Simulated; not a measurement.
# W: geometry relaxation (part 3 of 3)

The same run, continued: W (defect cell, 31 atoms in the cell); DFT PBE, scalar-relativistic, plane waves, PAW, no spin polarisation; cutoff 420 eV, 4×4×4 k-mesh, Gaussian smearing of 0.1 eV. The structure derives from a Materials Project entry. It belongs to a series of runs on one base structure; here: W vacancy (site a), charge +0, atoms relaxed at the host's cell.

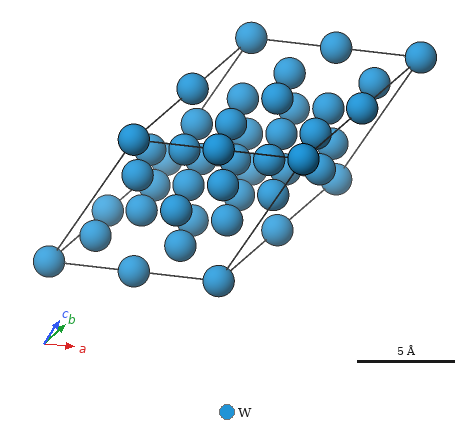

*The geometry at step 3 of the log (spheres-only view of the cell of the calculation, seen at an oblique angle).*

Log, continued
```
  k-point 7: bands = ["-52.8111", "-52.7712", "-52.7712", "-52.7604", "-52.7451", "-52.7451", "-52.7389", "-52.7384", "-52.7346", "-52.6923", ... 51 levels left out ..., "-17.0668", "-17.0668", "-17.0244", "-17.0110", "-17.0110", "-16.9734", "-16.9718", "-16.9705", "-16.9488", "-16.9488", "-16.9323", "-16.9323", "-16.9067", "-16.9051", "-16.8925", "-16.8914", "-16.8893", "-16.8778", "-16.8778", "-16.8560", "-16.8475", "-16.8475", "-16.8373", "-16.8063", "-16.8017", "-16.8017", "-16.7926", "-16.7683", "-16.7683",
      "-16.7151", "-16.7151", "-16.7057", "-16.7016", "-16.6929", "-16.6873", "-16.6216", "-16.6216", "-16.6079", "-16.6032", "-16.5832", "-16.5750", "-16.5750", "-16.5659", "-16.5407", "-16.5407", "-16.5271", "-16.5266", "-16.5250", "-16.5250", "-16.5182", "-16.5154", "-16.5044", "-16.5030", "-16.5030", "-16.4965", "-16.4770", "-16.4488", "-16.4488", "-16.4476", "-16.4330", "-16.4330", "-16.4235", "-16.4146", "13.4891", "13.5553", "13.5553", "13.8904", "15.1321", "15.1321",
      "15.1479", "15.3425", "16.0900", "16.1243", "16.1346", "16.1346", "16.1810", "16.1810", "16.3899", "16.4094", "16.4510", "16.4510", "16.4619", "16.4824", "16.5902", "16.5902", "16.6033", "16.6129", "16.6420", "16.6779", "16.6779", "16.7478", "16.7862", "16.9059", "16.9059", "16.9773", "16.9773", "17.3856", "17.4255", "17.6022", "18.0306", "18.0531", "18.0531", "18.0549", "18.0967", "18.1363", "18.1363", "18.2831", "18.4096", "18.4096",
      "18.4532", "18.4786", "18.5393", "18.5588", "18.6262", "18.6262", "18.6593", "18.7293", "18.7293", "18.8989", "18.8989", "18.9092", "18.9820", "19.1667", "19.4123", "19.4123", "19.4246", "19.4417", "19.4694", "19.4978", "19.5016", "19.5016", "19.5599", "19.5728", "19.5728", "19.5917", "19.6088", "19.6155", "19.6155", "19.6428", "19.6428", "19.7005", "19.7008", "19.7266", "19.7598", "19.7682", "19.7751", "19.7751", "20.0122", "20.0122",
      "20.0421", "20.0878", "20.2528", "20.7690", "20.9206", "20.9206", "21.7004", "21.7004", "21.7385", "21.7556", "21.7593", "21.8298", "21.9421", "21.9421", "22.1334", "22.2287", "22.2287", "22.3188", "22.3393", "22.3393", "22.4008", "22.4040", "22.4461", "22.4819", "22.5359", "22.5359", "22.5666", "22.6230", "22.6230", "22.6322", "22.6952", "22.6952", "22.7771", "22.9357", "23.0687", "23.4426", "23.4426", "23.5442", "23.7949", "23.7949",
      "23.7999", "23.9153", "23.9195", "23.9396", "23.9962", "23.9962", "24.0679", "24.0679", "24.0804", "24.2146", "24.2270"]
--- Relaxed structure (4 steps of the walk, 3 accepted, 0 SCFs on fresh bases) ---
  F+E_penalty+E_count = -321926.27219556 eV   max|allowed force component| = 4.387e-3 eV/Å
  atoms:
    - { symbol: W, position: [0.0, 0.5, 0.5] }
    - { symbol: W, position: [0.12399059799856041, 0.12399059799856041, 0.6239905979985604] }
    - { symbol: W, position: [0.12399059799856044, 0.628028206004319, 0.6239905979985603] }
    - { symbol: W, position: [0.25, 0.25, 0.75] }
    - { symbol: W, position: [0.24802462127699837, 0.7519753787230017, 0.7480246212769985] }
    - { symbol: W, position: [0.37526660044192006, 0.37526660044192006, 0.8752666004419201] }
    - { symbol: W, position: [0.37526660044191995, 0.8742001986742401, 0.8752666004419202] }
    - { symbol: W, position: [-7.44293813657352e-20, -5.740125721564064e-20, 3.927454441070162e-20] }
    - { symbol: W, position: [0.0, 0.5, 0.0] }
    - { symbol: W, position: [0.12399059799856041, 0.12399059799856041, 0.12802820600431877] }
    - { symbol: W, position: [0.12579980132575996, 0.6247333995580802, 0.12473339955807994] }
    - { symbol: W, position: [0.24802462127699845, 0.24802462127699845, 0.2519753787230016] }
    - { symbol: W, position: [0.24802462127699842, 0.7519753787230016, 0.2519753787230016] }
    - { symbol: W, position: [0.37526660044192006, 0.37526660044192006, 0.37420019867424004] }
    - { symbol: W, position: [0.5, 0.0, 0.5] }
    - { symbol: W, position: [0.37197179399568103, 0.8760094020014397, 0.3760094020014396] }
    - { symbol: W, position: [0.5, 0.5, 0.5] }
    - { symbol: W, position: [0.628028206004319, 0.12399059799856044, 0.6239905979985603] }
    - { symbol: W, position: [0.62473339955808, 0.62473339955808, 0.6257998013257601] }
    - { symbol: W, position: [0.7519753787230017, 0.24802462127699837, 0.7480246212769985] }
    - { symbol: W, position: [0.7519753787230016, 0.7519753787230016, 0.7480246212769986] }
    - { symbol: W, position: [0.8742001986742401, 0.37526660044191995, 0.8752666004419202] }
    - { symbol: W, position: [0.8760094020014396, 0.8760094020014396, 0.8719717939956814] }
    - { symbol: W, position: [0.5, 0.0, 0.0] }
    - { symbol: W, position: [0.5, 0.5, 0.0] }
    - { symbol: W, position: [0.6247333995580802, 0.12579980132575996, 0.12473339955807994] }
    - { symbol: W, position: [0.62473339955808, 0.62473339955808, 0.12473339955808005] }
    - { symbol: W, position: [0.7519753787230016, 0.24802462127699842, 0.2519753787230016] }
    - { symbol: W, position: [0.7500000000000001, 0.7500000000000001, 0.2499999999999999] }
    - { symbol: W, position: [0.8760094020014397, 0.37197179399568103, 0.3760094020014396] }
    - { symbol: W, position: [0.8760094020014396, 0.8760094020014396, 0.37600940200143984] }
```

Trajectory as extended XYZ (Å, eV, eV/Å), 4 frames, from step=1 to step=4
```
31
Lattice="6.3671 0.0000 6.3671 0.0000 -6.3671 6.3671 6.3671 -6.3671 0.0000" Properties=species:S:1:pos:R:3:forces:R:3 step=1 energy=-321926.19922
W     3.1836   -6.3671    3.1836    0.0000   0.0000   0.0000
W     4.7753   -4.7753    1.5918   -0.2279   0.2279  -0.2279
W     4.7753   -7.9589    4.7753   -0.2279  -0.2279   0.2279
W     6.3671   -6.3671    3.1836    0.0000   0.0000   0.0000
W     6.3671   -9.5507    6.3671   -0.4427   0.0000   0.0000
W     7.9589   -7.9589    4.7753    0.1079  -0.1079   0.1079
W     7.9589  -11.1425    7.9589    0.1079   0.1079  -0.1079
W     0.0000    0.0000    0.0000    0.0000   0.0000   0.0000
W     0.0000   -3.1836    3.1836    0.0000   0.0000   0.0000
W     1.5918   -1.5918    1.5918    0.2279  -0.2279  -0.2279
W     1.5918   -4.7753    4.7753    0.1079   0.1079   0.1079
W     3.1836   -3.1836    3.1836    0.0000   0.0000  -0.4427
W     3.1836   -6.3671    6.3671    0.0000  -0.4427   0.0000
W     4.7753   -4.7753    4.7753   -0.1079   0.1079   0.1079
W     6.3671   -3.1836    3.1836    0.0000   0.0000   0.0000
W     4.7753   -7.9589    7.9589   -0.2279  -0.2279  -0.2279
W     6.3671   -6.3671    6.3671    0.0000   0.0000   0.0000
W     7.9589   -4.7753    4.7753    0.2279   0.2279   0.2279
W     7.9589   -7.9589    7.9589    0.1079  -0.1079  -0.1079
W     9.5507   -6.3671    6.3671    0.0000   0.4427   0.0000
W     9.5507   -9.5507    9.5507    0.0000   0.0000   0.4427
W    11.1425   -7.9589    7.9589   -0.1079  -0.1079  -0.1079
W    11.1425  -11.1425   11.1425   -0.2279   0.2279   0.2279
W     3.1836    0.0000    3.1836    0.0000   0.0000   0.0000
W     3.1836   -3.1836    6.3671    0.0000   0.0000   0.0000
W     4.7753   -1.5918    4.7753   -0.1079  -0.1079   0.1079
W     4.7753   -4.7753    7.9589   -0.1079   0.1079  -0.1079
W     6.3671   -3.1836    6.3671    0.4427   0.0000   0.0000
W     6.3671   -6.3671    9.5507    0.0000   0.0000   0.0000
W     7.9589   -4.7753    7.9589    0.2279   0.2279  -0.2279
W     7.9589   -7.9589   11.1425    0.2279  -0.2279   0.2279
31
Lattice="6.3671 0.0000 6.3671 0.0000 -6.3671 6.3671 6.3671 -6.3671 0.0000" Properties=species:S:1:pos:R:3:forces:R:3 step=2 energy=-321925.68121 accepted=F
W     3.1836   -6.3671    3.1836    0.0000   0.0000   0.0000
W     4.7246   -4.7246    1.5410    0.7408  -0.7408   0.7408
W     4.7246   -8.0097    4.8261    0.7408   0.7408  -0.7408
W     6.3671   -6.3671    3.1836    0.0000   0.0000   0.0000
W     6.2917   -9.5507    6.3671    0.8900   0.0000   0.0000
W     7.9819   -7.9819    4.7983   -0.5172   0.5172  -0.5172
W     7.9819  -11.1195    7.9360   -0.5172  -0.5172   0.5172
W     0.0000    0.0000    0.0000    0.0000   0.0000   0.0000
W     0.0000   -3.1836    3.1836    0.0000   0.0000   0.0000
W     1.6425   -1.6425    1.5410   -0.7408   0.7408   0.7408
W     1.6147   -4.7524    4.7983   -0.5172  -0.5172  -0.5172
W     3.1836   -3.1836    3.1081    0.0000   0.0000   0.8900
W     3.1836   -6.4426    6.3671    0.0000   0.8900   0.0000
W     4.7524   -4.7524    4.7983    0.5172  -0.5172  -0.5172
W     6.3671   -3.1836    3.1836    0.0000   0.0000   0.0000
W     4.7246   -8.0097    7.9082    0.7408   0.7408   0.7408
W     6.3671   -6.3671    6.3671    0.0000   0.0000   0.0000
W     8.0097   -4.7246    4.8261   -0.7408  -0.7408  -0.7408
W     7.9819   -7.9819    7.9360   -0.5172   0.5172   0.5172
W     9.5507   -6.2917    6.3671    0.0000  -0.8900   0.0000
W     9.5507   -9.5507    9.6261    0.0000   0.0000  -0.8900
W    11.1195   -7.9819    7.9360    0.5172   0.5172   0.5172
W    11.0917  -11.0917   11.1932    0.7408  -0.7408  -0.7408
W     3.1836    0.0000    3.1836    0.0000   0.0000   0.0000
W     3.1836   -3.1836    6.3671    0.0000   0.0000   0.0000
W     4.7524   -1.6147    4.7983    0.5172   0.5172  -0.5172
W     4.7524   -4.7524    7.9360    0.5172  -0.5172   0.5172
W     6.4426   -3.1836    6.3671   -0.8900   0.0000   0.0000
W     6.3671   -6.3671    9.5507    0.0000   0.0000   0.0000
W     8.0097   -4.7246    7.9082   -0.7408  -0.7408   0.7408
W     8.0097   -8.0097   11.1932   -0.7408   0.7408  -0.7408
31
Lattice="6.3671 0.0000 6.3671 0.0000 -6.3671 6.3671 6.3671 -6.3671 0.0000" Properties=species:S:1:pos:R:3:forces:R:3 step=3 energy=-321926.27138
W     3.1836   -6.3671    3.1836    0.0000   0.0000   0.0000
W     4.7632   -4.7632    1.5797   -0.0066   0.0066  -0.0066
W     4.7632   -7.9710    4.7875   -0.0066  -0.0066   0.0066
W     6.3671   -6.3671    3.1836    0.0000   0.0000   0.0000
W     6.3388   -9.5507    6.3671    0.0520   0.0000   0.0000
W     7.9635   -7.9635    4.7799   -0.0231   0.0231  -0.0231
W     7.9635  -11.1379    7.9544   -0.0231  -0.0231   0.0231
W     0.0000    0.0000    0.0000    0.0000   0.0000   0.0000
W     0.0000   -3.1836    3.1836    0.0000   0.0000   0.0000
W     1.6039   -1.6039    1.5797    0.0066  -0.0066  -0.0066
W     1.5963   -4.7708    4.7799   -0.0231  -0.0231  -0.0231
W     3.1836   -3.1836    3.1552    0.0000   0.0000   0.0520
W     3.1836   -6.3955    6.3671    0.0000   0.0520   0.0000
W     4.7708   -4.7708    4.7799    0.0231  -0.0231  -0.0231
W     6.3671   -3.1836    3.1836    0.0000   0.0000   0.0000
W     4.7632   -7.9710    7.9468   -0.0066  -0.0066  -0.0066
W     6.3671   -6.3671    6.3671    0.0000   0.0000   0.0000
W     7.9710   -4.7632    4.7875    0.0066   0.0066   0.0066
W     7.9635   -7.9635    7.9544   -0.0231   0.0231   0.0231
W     9.5507   -6.3388    6.3671    0.0000  -0.0520   0.0000
W     9.5507   -9.5507    9.5790    0.0000   0.0000  -0.0520
W    11.1379   -7.9635    7.9544    0.0231   0.0231   0.0231
W    11.1303  -11.1303   11.1546   -0.0066   0.0066   0.0066
W     3.1836    0.0000    3.1836    0.0000   0.0000   0.0000
W     3.1836   -3.1836    6.3671    0.0000   0.0000   0.0000
W     4.7708   -1.5963    4.7799    0.0231   0.0231  -0.0231
W     4.7708   -4.7708    7.9544    0.0231  -0.0231   0.0231
W     6.3955   -3.1836    6.3671   -0.0520   0.0000   0.0000
W     6.3671   -6.3671    9.5507    0.0000   0.0000   0.0000
W     7.9710   -4.7632    7.9468    0.0066   0.0066  -0.0066
W     7.9710   -7.9710   11.1546    0.0066  -0.0066   0.0066
31
Lattice="6.3671 0.0000 6.3671 0.0000 -6.3671 6.3671 6.3671 -6.3671 0.0000" Properties=species:S:1:pos:R:3:forces:R:3 step=4 energy=-321926.27220
W     3.1836   -6.3671    3.1836    0.0000   0.0000   0.0000
W     4.7625   -4.7625    1.5789    0.0031  -0.0031   0.0031
W     4.7625   -7.9718    4.7882    0.0031   0.0031  -0.0031
W     6.3671   -6.3671    3.1836    0.0000   0.0000   0.0000
W     6.3420   -9.5507    6.3671   -0.0044   0.0000   0.0000
W     7.9623   -7.9623    4.7787   -0.0011   0.0011  -0.0011
W     7.9623  -11.1391    7.9555   -0.0011  -0.0011   0.0011
W     0.0000    0.0000    0.0000    0.0000   0.0000   0.0000
W     0.0000   -3.1836    3.1836    0.0000   0.0000   0.0000
W     1.6046   -1.6046    1.5789   -0.0031   0.0031   0.0031
W     1.5952   -4.7720    4.7787   -0.0011  -0.0011  -0.0011
W     3.1836   -3.1836    3.1584    0.0000   0.0000  -0.0044
W     3.1836   -6.3923    6.3671    0.0000  -0.0044   0.0000
W     4.7720   -4.7720    4.7787    0.0011  -0.0011  -0.0011
W     6.3671   -3.1836    3.1836    0.0000   0.0000   0.0000
W     4.7625   -7.9718    7.9461    0.0031   0.0031   0.0031
W     6.3671   -6.3671    6.3671    0.0000   0.0000   0.0000
W     7.9718   -4.7625    4.7882   -0.0031  -0.0031  -0.0031
W     7.9623   -7.9623    7.9555   -0.0011   0.0011   0.0011
W     9.5507   -6.3420    6.3671    0.0000   0.0044   0.0000
W     9.5507   -9.5507    9.5758    0.0000   0.0000   0.0044
W    11.1391   -7.9623    7.9555    0.0011   0.0011   0.0011
W    11.1296  -11.1296   11.1553    0.0031  -0.0031  -0.0031
W     3.1836    0.0000    3.1836    0.0000   0.0000   0.0000
W     3.1836   -3.1836    6.3671    0.0000   0.0000   0.0000
W     4.7720   -1.5952    4.7787    0.0011   0.0011  -0.0011
W     4.7720   -4.7720    7.9555    0.0011  -0.0011   0.0011
W     6.3923   -3.1836    6.3671    0.0044   0.0000   0.0000
W     6.3671   -6.3671    9.5507    0.0000   0.0000   0.0000
W     7.9718   -4.7625    7.9461   -0.0031  -0.0031   0.0031
W     7.9718   -7.9718   11.1553   -0.0031   0.0031  -0.0031
```

Key numbers

| quantity | value |
| --- | --- |
| outcome | converged |
| electrons treated | 434 |
| free energy | −321926.2722 eV |
| Fermi energy | 21.222 eV |
| gap on the k-point mesh | none (metallic) |
| final volume | 516.25 Å³ |
| largest force (length of the vector) at the end | 0.005 eV/Å |
| hardware | 4 threads of Intel Xeon @ 2.50GHz (Skylake/Cascade Lake), 12 GiB of memory available, shared host |
| wall time | 2.1 min (CPU time 8.1 min) |
| peak memory | 3 GiB |

Notes

Spin–orbit coupling is left out, which matters for W.
